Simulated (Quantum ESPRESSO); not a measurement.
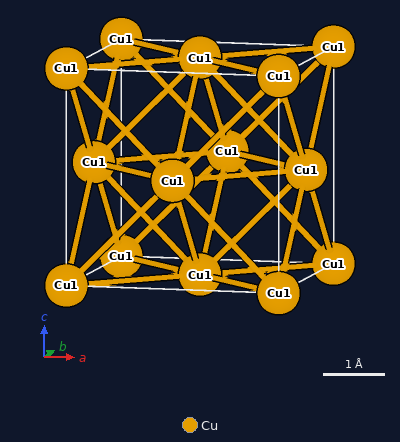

*The structure as given in the input (ball-and-stick view of the cell 4 times as large as that of the calculation, set on its symmetry axes, seen slightly off an axis; atoms are numbered from 1 in the order of the input).*

# Single-point calculation, with input and output: Cu

The run: single-point calculation of Cu (1 atom in the cell). Method and program: Kohn-Sham DFT of a periodic cell, r2SCAN, SG15 PBE 1.2, no spin polarisation (Quantum ESPRESSO 7.5).

The structure derives from an entry of the Crystallography Open Database.

### What the program printed
```
This program is part of the open-source Quantum ESPRESSO suite
     for quantum simulation of materials; please cite
         "P. Giannozzi et al., J. Phys.:Condens. Matter 21 395502 (2009);
         "P. Giannozzi et al., J. Phys.:Condens. Matter 29 465901 (2017);
         "P. Giannozzi et al., J. Chem. Phys. 152 154105 (2020);
          URL
     in publications or presentations arising from this work. More details at

     IMPORTANT: XC functional enforced from input :
     Exchange-correlation= R2SCAN
                           (   0   0   0   0   0 497 498)
     Any further DFT definition will be discarded
     Please, verify this is what you really want

     K-points division:     npool     =       2
     Subspace diagonalization in iterative solution of the eigenvalue problem:
     a serial algorithm will be used

     G-vector sticks info
     --------------------
     sticks:   dense  smooth     PW     G-vecs:    dense   smooth      PW
     Sum         571     571    187                 8873     8873    1687

     Using Slab Decomposition

     bravais-lattice index     =            0
     lattice parameter (alat)  =       4.8305  a.u.
     unit-cell volume          =      79.7006 (a.u.)^3
     number of atoms/cell      =            1
     number of atomic types    =            1
     number of electrons       =        19.00
     number of Kohn-Sham states=           16
     kinetic-energy cutoff     =      88.0000  Ry
     charge density cutoff     =     352.0000  Ry
     scf convergence threshold =      1.0E-08
     mixing beta               =       0.5000
     number of iterations used =            8  plain     mixing
     Exchange-correlation= R2SCAN
                           (   0   0   0   0   0 497 498)

     celldm(1)=   4.830501  celldm(2)=   0.000000  celldm(3)=   0.000000
     celldm(4)=   0.000000  celldm(5)=   0.000000  celldm(6)=   0.000000

     crystal axes: (cart. coord. in units of alat)
               a(1) = (   0.000000   0.707107   0.707107 )
               a(2) = (   0.707107   0.000000   0.707107 )
               a(3) = (   0.707107   0.707107   0.000000 )

     reciprocal axes: (cart. coord. in units 2 pi/alat)
               b(1) = ( -0.707107  0.707107  0.707107 )
               b(2) = (  0.707107 -0.707107  0.707107 )
               b(3) = (  0.707107  0.707107 -0.707107 )

     PseudoPot. # 1 for Cu read from file:
     Cu_ONCV_PBE-1.2.upf
     Pseudo is Norm-conserving, Zval = 19.0
     Generated using ONCVPSP code by D. R. Hamann
     Using radial grid of  602 points,  6 beta functions with:
                l(1) =   0
                l(2) =   0
                l(3) =   1
                l(4) =   1
                l(5) =   2
                l(6) =   2

     atomic species   valence    mass     pseudopotential
     Cu               19.00    63.54600     Cu( 1.00)

     No symmetry found

   Cartesian axes

     site n.     atom                  positions (alat units)
         1        Cu     tau(   1) = (   0.0000000   0.0000000   0.0000000  )

     number of k points=   504  Fermi-Dirac smearing, width (Ry)=  0.0037

     Number of k-points >= 100: set verbosity='high' to print them.

     Dense  grid:     8873 G-vectors     FFT dimensions: (  32,  32,  32)

     WARNING: libxc functional with ID  497 depends
      on external parameters: check the user_guide of
      QE if you need to modify them or to check their
      default values.

     WARNING: libxc functional with ID  498 depends
      on external parameters: check the user_guide of
      QE if you need to modify them or to check their
      default values.

     Initial potential from superposition of free atoms

     starting charge      18.9734, renormalised to      19.0000
     Starting wfcs are random

     Self-consistent Calculation

     iteration #  1     ecut=    88.00 Ry     beta= 0.50
     Davidson diagonalization with overlap
     ethr =  1.00E-02,  avg # of iterations =  8.6

     total energy              =    -365.21739691 Ry
     estimated scf accuracy    <     200.45798410 Ry

     iteration #  2     ecut=    88.00 Ry     beta= 0.50
     Davidson diagonalization with overlap
     ethr =  1.00E-02,  avg # of iterations =  1.0

     total energy              =    -365.24320677 Ry
     estimated scf accuracy    <      51.15239786 Ry

     iteration #  3     ecut=    88.00 Ry     beta= 0.50
     Davidson diagonalization with overlap
     ethr =  1.00E-02,  avg # of iterations =  1.0

     total energy              =    -365.24582165 Ry
     estimated scf accuracy    <       0.18146579 Ry

     iteration #  4     ecut=    88.00 Ry     beta= 0.50
     Davidson diagonalization with overlap
     ethr =  9.55E-04,  avg # of iterations =  1.0

     total energy              =    -365.24617418 Ry
     estimated scf accuracy    <       0.03693713 Ry

     iteration #  5     ecut=    88.00 Ry     beta= 0.50
     Davidson diagonalization with overlap
     ethr =  1.94E-04,  avg # of iterations =  1.2

     total energy              =    -365.24628750 Ry
     estimated scf accuracy    <       0.00024261 Ry

     iteration #  6     ecut=    88.00 Ry     beta= 0.50
     Davidson diagonalization with overlap
     ethr =  1.28E-06,  avg # of iterations =  2.4

     total energy              =    -365.24629200 Ry
     estimated scf accuracy    <       0.00003842 Ry

     iteration #  7     ecut=    88.00 Ry     beta= 0.50
     Davidson diagonalization with overlap
     ethr =  2.02E-07,  avg # of iterations =  1.0

     total energy              =    -365.24629239 Ry
     estimated scf accuracy    <       0.00000252 Ry

     iteration #  8     ecut=    88.00 Ry     beta= 0.50
     Davidson diagonalization with overlap
     ethr =  1.33E-08,  avg # of iterations =  1.1

     total energy              =    -365.24629246 Ry
     estimated scf accuracy    <       0.00000035 Ry

     iteration #  9     ecut=    88.00 Ry     beta= 0.50
     Davidson diagonalization with overlap
     ethr =  1.87E-09,  avg # of iterations =  1.0

     total energy              =    -365.24629246 Ry
     estimated scf accuracy    <       0.00000007 Ry

     iteration # 10     ecut=    88.00 Ry     beta= 0.50
     Davidson diagonalization with overlap
     ethr =  3.46E-10,  avg # of iterations =  1.0

     End of self-consistent calculation

     Number of k-points >= 100: set verbosity='high' to print the bands.

     the Fermi energy is    17.2468 ev

!    total energy              =    -365.24629246 Ry
     estimated scf accuracy    <          2.7E-09 Ry
     smearing contrib. (-TS)   =      -0.00029750 Ry
     internal energy E=F+TS    =    -365.24599496 Ry

     The total energy is F=E-TS. E is the sum of the following terms:
     one-electron contribution =    -196.74201669 Ry
     hartree contribution      =     108.76881684 Ry
     xc contribution           =     -34.98791726 Ry
     ewald contribution        =    -242.28487785 Ry

     convergence has been achieved in  10 iterations

     Forces acting on atoms (cartesian axes, Ry/au):

     atom    1 type  1   force =     0.00000000    0.00000000    0.00000000

     Total force =     0.000000     Total SCF correction =     0.000000

     Computing stress (Cartesian axis) and pressure

          total   stress  (Ry/bohr**3)                   (kbar)     P=      -37.67
  -0.00025606   0.00000000   0.00000000          -37.67        0.00        0.00
   0.00000000  -0.00025606   0.00000000            0.00      -37.67        0.00
   0.00000000   0.00000000  -0.00025606            0.00        0.00      -37.67

=------------------------------------------------------------------------------=
   JOB DONE.
=------------------------------------------------------------------------------=
```

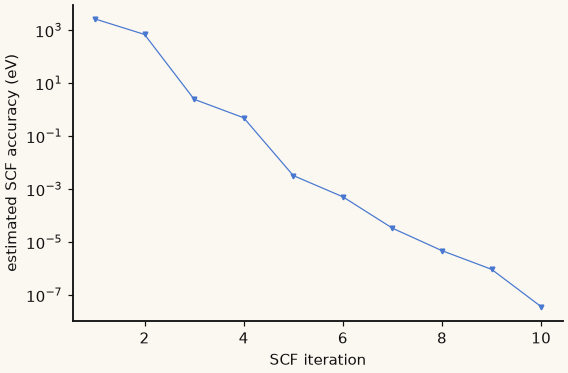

*Convergence of the self-consistent field: estimated SCF accuracy against the iteration.*

The field takes 10 iterations in all.

The run was set up as follows.

### Input
```
&CONTROL
  calculation = 'scf'
  prefix = 'pwscf'
  outdir = './tmp'
  pseudo_dir = './pseudo'
  tprnfor = .true.
  tstress = .true.
  disk_io = 'nowf'
/
&SYSTEM
  ibrav = 0
  nat = 1
  ntyp = 1
  ecutwfc = 88
  nbnd = 16
  input_dft = 'r2scan'
  occupations = 'smearing'
  smearing = 'fd'
  degauss = 0.00367493
  nosym = .true.
  nr1 = 32
  nr2 = 32
  nr3 = 32
/
&ELECTRONS
  conv_thr = 1d-08
  electron_maxstep = 120
  mixing_beta = 0.5
/
ATOMIC_SPECIES
Cu    63.5460 Cu_ONCV_PBE-1.2.upf
CELL_PARAMETERS angstrom
   0.0000000000    1.8075000000    1.8075000000
   1.8075000000    0.0000000000    1.8075000000
   1.8075000000    1.8075000000    0.0000000000
ATOMIC_POSITIONS crystal
Cu     0.0000000000    0.0000000000    0.0000000000
K_POINTS automatic
10 10 10 0 0 0
```

Command:
```bash
OMP_NUM_THREADS=1 mpirun -n 2 pw.x -nk 2 -in pw.in > pw.out
```

### Results in brief

```csv
quantity,value
outcome,converged
space group (tolerance 0.01 Å),Fm-3m (225)
electrons treated,19
free energy,−4969.4290 eV
Fermi energy,17.247 eV
gap on the k-point mesh,none (metallic)
pressure,−3.77 GPa
largest force (length of the vector),under 0.001 eV/Å
hardware,"2 threads of Arm Neoverse V1, 24 GiB of memory available, shared host"
wall time,3.2 min (CPU time 6.4 min)
peak memory,0.24 GiB
```

### Notes

Further notes kept with the run: potentials made for another functional. Points of doubt noted for this run: coarse mesh; potentials made for another functional.
